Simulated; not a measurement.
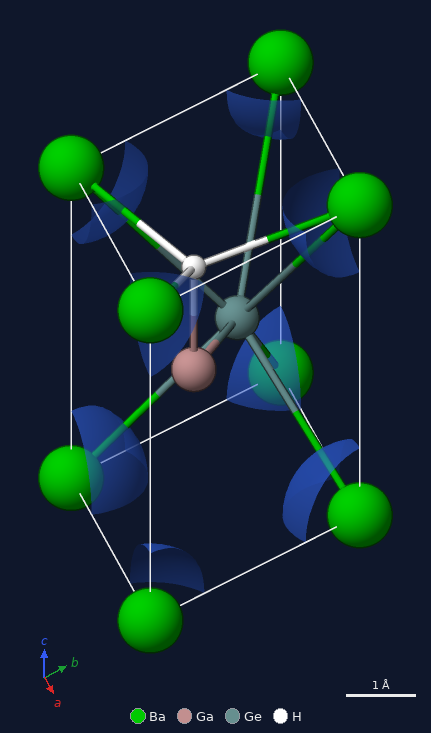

*BaGaGeH. Density of the Kohn–Sham states from −13.2 to −12.4 eV about the valence-band maximum (a separate group of bands (semicore or deep states)), scaled to one electron a cell: blue surface at 0.06 1/Å³, in the conventional cell seen at an oblique angle.*

Space group P3m1.

All numbers below come from DFT PBE, scalar-relativistic, plane waves, PAW.

The plotted fields are those of the smooth pseudo-waves, so they aren't physical inside the PAW spheres.

```cif
data_structure
_symmetry_space_group_name_H-M 'P 1'
_symmetry_Int_Tables_number 1
_cell_length_a 4.3344
_cell_length_b 4.3344
_cell_length_c 5.1895
_cell_angle_alpha 90.000
_cell_angle_beta 90.000
_cell_angle_gamma 120.000
_cell_volume 84.43
loop_
_atom_site_label
_atom_site_type_symbol
_atom_site_fract_x
_atom_site_fract_y
_atom_site_fract_z
_atom_site_occupancy
Ba1 Ba 0.00000 0.00000 0.00000 1
Ga1 Ga 0.66667 0.33333 0.54320 1
Ge1 Ge 0.33333 0.66667 0.44370 1
H1 H 0.66667 0.33333 0.87300 1
```

Q: Describe these states.

A: Löwdin projections on the PAW files' atomic orbitals give Ba 5p (95 %).
In space (atomic cells sized by Bader volumes) the density divides as Ba about 90 %, Ge little, H little and Ga little.
It nearly vanishes midway along the shortest Ga–H contact.
It nearly vanishes midway along the shortest Ga–Ge contact.
The group holds 6 electrons when full, in the cell of the calculation (4 atoms).

The run took 9.2 s on 1 thread of Intel(R) Xeon(R) 6975P-C (Granite Rapids) (shared host), peak memory 0.48 GiB.
